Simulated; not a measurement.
**Run report: Al18CuN18 (charge +1), geometry relaxation (part 1 of 3)**

Al18CuN18 (defect cell, 37 atoms in the cell, total charge +1), computed with DFT PBE, scalar-relativistic, plane waves, PAW, spin-polarised.

The structure derives from a Materials Project entry. It belongs to a series of runs on one base structure; here: Cu interstitial, charge +1, atoms relaxed at the host's cell, started again with a moment of 2 μB.

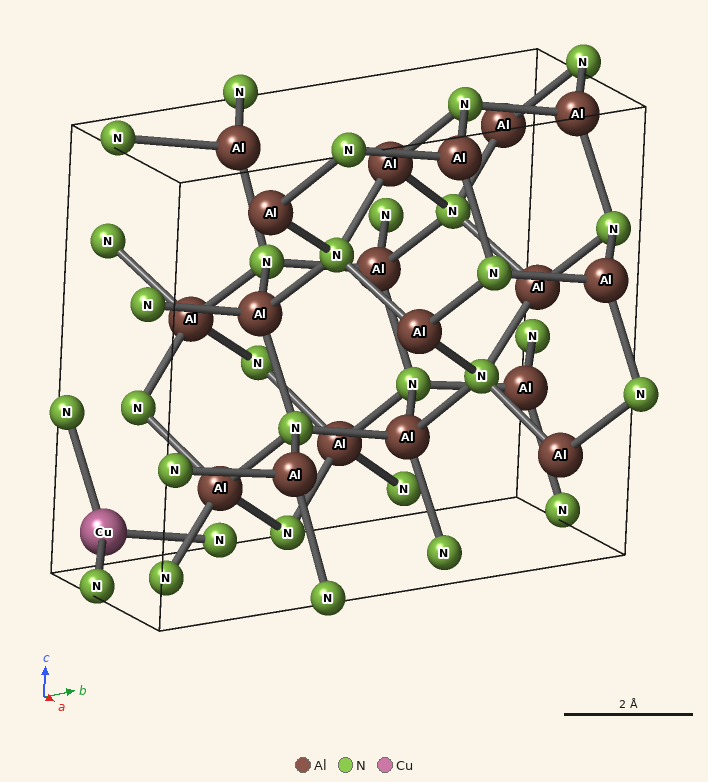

Fig. 1: The structure as given in the input (ball-and-stick view of the cell of the calculation, seen slightly off an axis). An atom can appear more than once, as a periodic image. Near neighbours in the periodic cell (some may lie outside the picture): Al has 4 N at 1.87 to 1.91 Å; Al has 1 Cu at 2.31 to 2.35 Å and 4 N at 1.84 to 2.01 Å; N has 4 Al at 1.84 to 1.91 Å; N has 4 Al at 1.87 to 2.01 Å and 1 Cu at 1.96 to 2.64 Å; Cu has 6 Al at 2.31 to 2.35 Å and 6 N at 1.96 to 2.64 Å.

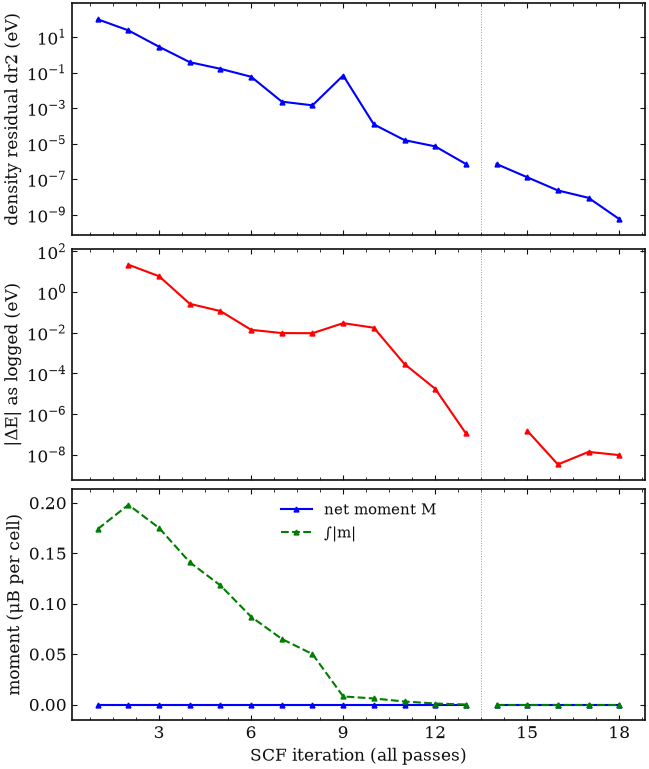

Fig. 2: Convergence of the self-consistent field: density residual dr2, size of the energy change and magnetic moment against the SCF iteration. The dotted lines part the SCF passes of the relaxation: geometry steps, rejected trials and re-solves on a re-selected basis. The passes take 13 and 5 iterations. The net moment stays at 0.0 μB per cell, and ∫|m| falls to zero.

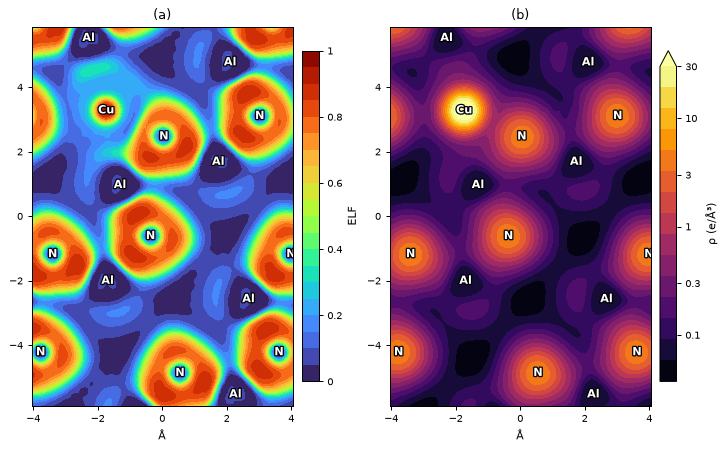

Fig. 3: (a) electron localisation function; (b) valence electron density on the (11̄0) plane of the calculation cell. The section cuts through Al, N and Cu sites. Al–N (1.84 Å): ρ at the midpoint is about 0.74 e/Å³; the ELF peaks at about 0.90 between the atoms, which marks a polar covalent bond. Cu–N (1.96 Å): the density is about 0.68 e/Å³ at the midpoint; the ELF is about 0.20 at the midpoint. Al–Cu (2.31 Å): ρ at the midpoint is about 0.35 e/Å³; the ELF is about 0.30 at the midpoint. Al–N (1.87 Å): ρ at the midpoint is about 0.71 e/Å³; the ELF peaks at about 0.90 between the atoms (a shared but strongly polarised pair). Al–N (2.01 Å): ρ at the midpoint is about 0.55 e/Å³; the ELF is about 0.85 at the midpoint. Away from the nuclei the density in this plane falls to 0.04 e/Å³ at its lowest. The strong features right at Cu lie inside the PAW spheres (semicore, d or f shells) and say nothing about bonding. The fields are those of the smooth PAW valence density.

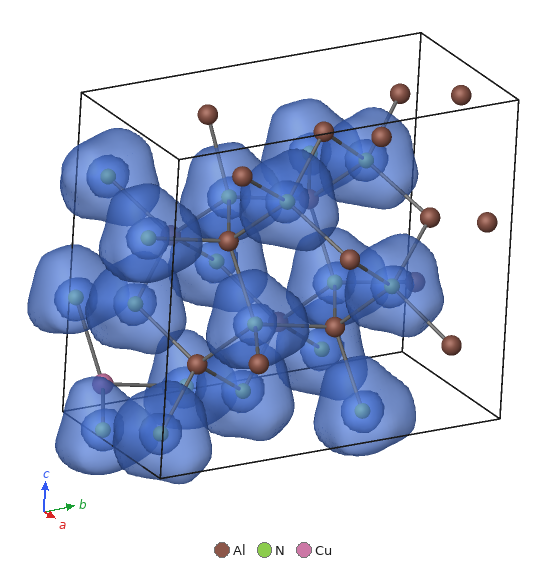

Fig. 4: Isosurface of the ELF at 0.7 (blue), seen slightly off an axis. Only the valence region is drawn (cores and ρ < 0.01 e/Å³ removed). Sticks mark near contacts. The outline is the calculation cell. Cu–N (1.96 Å): the ELF is about 0.20 at the midpoint.

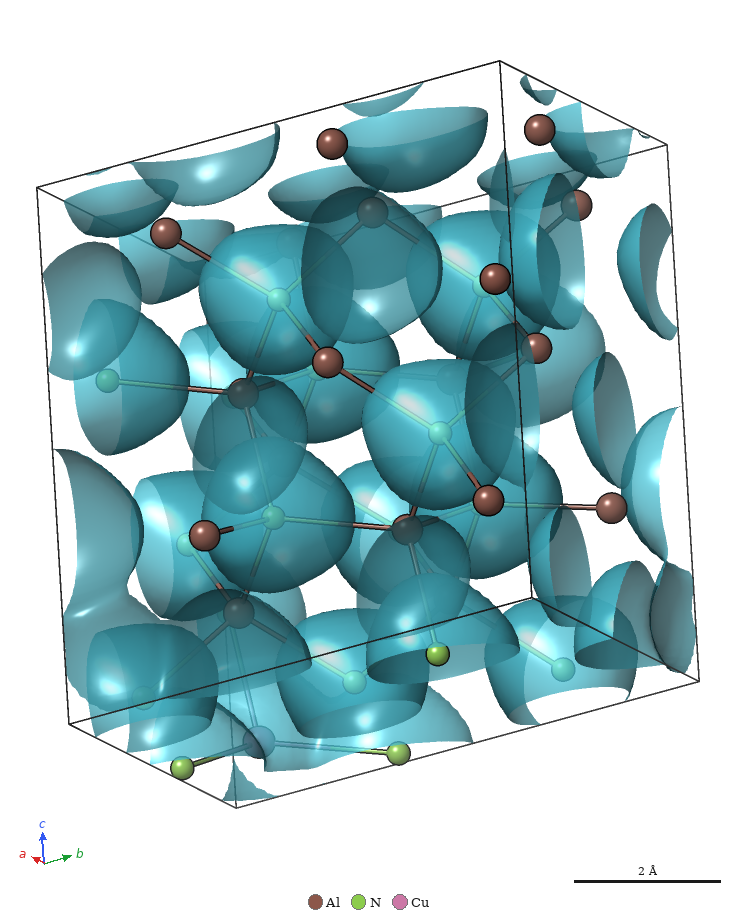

Fig. 5: Isosurface of the valence electron density at 0.4 e/Å³ (cyan), seen at an oblique angle. Sticks mark near contacts. The outline is the calculation cell. At this value the density breaks into separate islands; it holds about 70 % of the electrons treated as valence (semicore included). It is pinched off along the Al–Cu (2.31 Å) contacts. On the grid the lowest density along these lines, outside the cores, is 0.61 e/Å³ (Al–N, 1.84 Å), 0.68 e/Å³ (Cu–N, 1.96 Å), 0.27 e/Å³ (Al–Cu, 2.31 Å) and 0.57 e/Å³ (Al–N, 1.88 Å).

These pictures come from the run below.

**Input**
```yaml
crystal:
  lattice:
    - [4.6953126304, -2.7108400111, 5.0180433216]
    - [0.0, 5.4216800222, 5.0180433216]
    - [-4.6953126304, -2.7108400111, 5.0180433216]
  atoms:
    - { symbol: Al, position: [0.6119823751, 0.2787377177, 0.6105868188] }
    - { symbol: Al, position: [0.2805433335, 0.6101788751, 0.6105888355] }
    - { symbol: Al, position: [0.9390945227, 0.291513537, 0.2919210338] }
    - { symbol: Al, position: [0.2933035177, 0.2914939857, 0.9377040986] }
    - { symbol: Al, position: [0.6119806511, 0.6101688496, 0.2791479094] }
    - { symbol: Al, position: [0.9458829974, 0.9440792703, 0.6152123177] }
    - { symbol: Al, position: [0.2933130809, 0.9372939545, 0.2919142025] }
    - { symbol: Al, position: [0.9458881607, 0.6148015896, 0.9444840738] }
    - { symbol: Al, position: [0.6166092688, 0.9440753069, 0.9444891833] }
    - { symbol: Al, position: [0.5606335642, 0.5588290399, 0.8901749781] }
    - { symbol: Al, position: [0.2293085715, 0.8790687027, 0.8794695444] }
    - { symbol: Al, position: [0.8915709219, 0.5588323761, 0.5592420073] }
    - { symbol: Al, position: [0.2249386633, 0.5574846671, 0.2235389386] }
    - { symbol: Al, position: [0.560638179, 0.8897704044, 0.5592407461] }
    - { symbol: Al, position: [0.8808727341, 0.2275062002, 0.8794634935] }
    - { symbol: Al, position: [0.2249399106, 0.2231327069, 0.5578926319] }
    - { symbol: Al, position: [0.8808610679, 0.8790511469, 0.2279117392] }
    - { symbol: Al, position: [0.5592899636, 0.2231354969, 0.2235356727] }
    - { symbol: "N", position: [0.7369891169, 0.4093364668, 0.7355900835] }
    - { symbol: "N", position: [0.4111390094, 0.7351852862, 0.7355915409] }
    - { symbol: "N", position: [0.0752861756, 0.4092116739, 0.4096199041] }
    - { symbol: "N", position: [0.4110112849, 0.4092047372, 0.0738852909] }
    - { symbol: "N", position: [0.7369853424, 0.7351772595, 0.4097428707] }
    - { symbol: "N", position: [0.0739609166, 0.0721480563, 0.7384001389] }
    - { symbol: "N", position: [0.4110181419, 0.0734834349, 0.4096147676] }
    - { symbol: "N", position: [0.07396044, 0.737996247, 0.0725559794] }
    - { symbol: "N", position: [0.7398069731, 0.0721516069, 0.0725577282] }
    - { symbol: "N", position: [0.3528623228, 0.351055569, 0.6807580573] }
    - { symbol: "N", position: [0.0196885412, 0.6844476659, 0.6848506176] }
    - { symbol: "N", position: [0.6821533934, 0.3510508462, 0.3514644914] }
    - { symbol: "N", position: [0.0164161482, 0.3577337218, 0.0149849789] }
    - { symbol: "N", position: [0.3528628026, 0.6803481414, 0.3514605237] }
    - { symbol: "N", position: [0.6862469839, 0.0178846962, 0.684852872] }
    - { symbol: "N", position: [0.0164014399, 0.0145792876, 0.3581596524] }
    - { symbol: "N", position: [0.6862501215, 0.6844373971, 0.0182966825] }
    - { symbol: "N", position: [0.3595410078, 0.014601636, 0.01499453] }
    - { symbol: Cu, position: [0.0896452527, 0.0878546129, 0.088312203], spin: 2.0 }
  host:
    lattice:
      - [3.1302084203, 0.0, 0.0]
      - [-1.5651042101, 2.7108400111, 0.0]
      - [0.0, 0.0, 5.0180433216]
    atoms:
      - { symbol: Al, position: [0.6666666667, 0.3333333333, 0.4992342258] }
      - { symbol: Al, position: [0.3333333333, 0.6666666667, 0.9992342258] }
      - { symbol: "N", position: [0.6666666667, 0.3333333333, 0.8807657742] }
      - { symbol: "N", position: [0.3333333333, 0.6666666667, 0.3807657742] }
total_charge: 1
basis:
  ecutwfc: 420
  xc_grid: 2
kpoints:
  mp_grid: { grid: [2, 2, 2], shift: [0.5, 0.5, 0.5] }
hamiltonian:
  xc: pbe
scf:
  occupations: { method: gaussian, width: 0.01 }
output:
  forces: true
  stress: false
  eigenvalues: true
  populations: true
  charged_corrections:
    defect_position: [0.15277778, 0.15277778, 0.15277778]
    epsilon: [[8.2944, 0.0, 0.0], [0.0, 8.2944, 0.0], [0.0, 0.0, 9.8365]]
  write_density: true
  write_potential: true
  elf: true
  volumetric_format: npy
magnetization:
  spin_polarized: true
relax:
  adjacent_minimum: "off"
  f_tol: 0.025
  max_steps: 45
```

Launched with:
```bash
dft run input.yaml --threads 4 --pin off --max-ram 10240MiB --backend cpu --events-out ev --progress --plain --runs-dir out
```

**The program's output**
```
Engine: dft, x86_64-unknown-linux-gnu
Pseudopotentials: kind: paw
Pseudopotential: Al, paw, valence charge 3, recommended cutoff 420 eV (normal), Al.paw
Pseudopotential: N, paw, valence charge 5, recommended cutoff 420 eV (normal), N.paw
Pseudopotential: Cu, paw, valence charge 19, recommended cutoff 420 eV (normal), Cu.paw
Functional definition: PBE
  parameter kappa = 0.804
  parameter beta = 0.06672455060314922
  exchange = pbe_x(kappa = kappa, mu = beta*pi^2/3)
  correlation = pbe_c(beta = beta)
Crystal: 37 atoms, lattice volume = 383.225 Å³
Basis set: ecut = 420 eV, 7511 PW (Γ), exchange–correlation on 100×100×100 points (8 copies of the dense FFT grid, shifted against one another)
Bands: 119, of which v1, the nominal top of the filled ones, is band 81 counted from 1 (80 counted from 0)
Symmetry: 1 space group operations
Space group: P1 (ITA 1), of the structure as read, at distance tolerance 7.3e-5 Å
Magnetic group: BNS 1.1 (UNI 1), of the structure as read, at distance tolerance 7.3e-5 Å
k-points: 4 of 8 (time reversal used)
Non-local potential: Al, projectors of the file, l = 0: 2, l = 1: 2, l = 2: 1
Non-local potential: N, projectors of the file, l = 0: 2, l = 1: 2, l = 2: 1
Non-local potential: Cu, projectors of the file, l = 0: 3, l = 1: 2, l = 2: 3, l = 3: 1
PAW form: soft (Blöchl's): semilocal exchange-correlation on the pseudo side does not see the compensation charge
PAW one-centre angular grid: Al, 110 points (default); XC on 64 Gauss nodes
PAW one-centre angular grid: N, 110 points (default); XC on 64 Gauss nodes
PAW one-centre angular grid: Cu, 590 points (default); XC on 64 Gauss nodes
Initial density: superposition of atomic densities (chi_scale 0.1, normalization cell, long waves kept (reshape's long-wave potential 0.32 eV rms))
Starting moments: Σ|m| = 2 μB on 1 of 37 sites
Initial wavefunctions: pseudopotential atomic-orbital guess
Functional: x = pbe(κ = 0.804, μ = 0.2195149727645171), c = pbe(β = 0.06672455060314922)
```

Time and hardware: the PBE relaxation behind this (37 atoms in its input) took 37 s (wall time) on 4 threads of virtual AMD Turin (Zen 5), with a peak memory of 1.3 GiB. The machine was shared with other jobs. The program was a development build.
